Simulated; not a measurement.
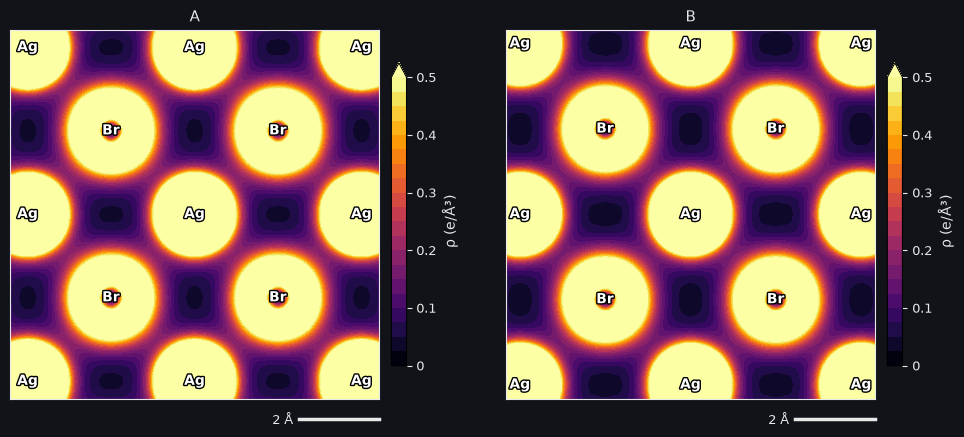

AgBr. The valence charge density (pseudo) of two cells that differ in size, on the (101) plane of each (indices in the axes of the calculation cell), at one length scale and on one colour scale: B has 27.4 Å³ an atom and A 25.7.

All numbers below come from DFT PBE, scalar-relativistic, plane waves, PAW.

Core electrons are frozen (PAW), and the valence fields are smoothed inside the atomic spheres.

What does the compression do to the bonding and the properties?

Answer. From the larger cell to the smaller, Ag–Br goes from 3.02 to 2.95 Å, and the density at its midpoint from 0.17 to 0.2 e/Å³; the pressure goes from −2.9 to −1.1 GPa.

Timing: of two timed runs behind this (PBE single point; inputs of 2 atoms), the shorter needed 1.8 s of wall time and the longer 1.9 s, on one thread (processor not recorded). The program was a development build.
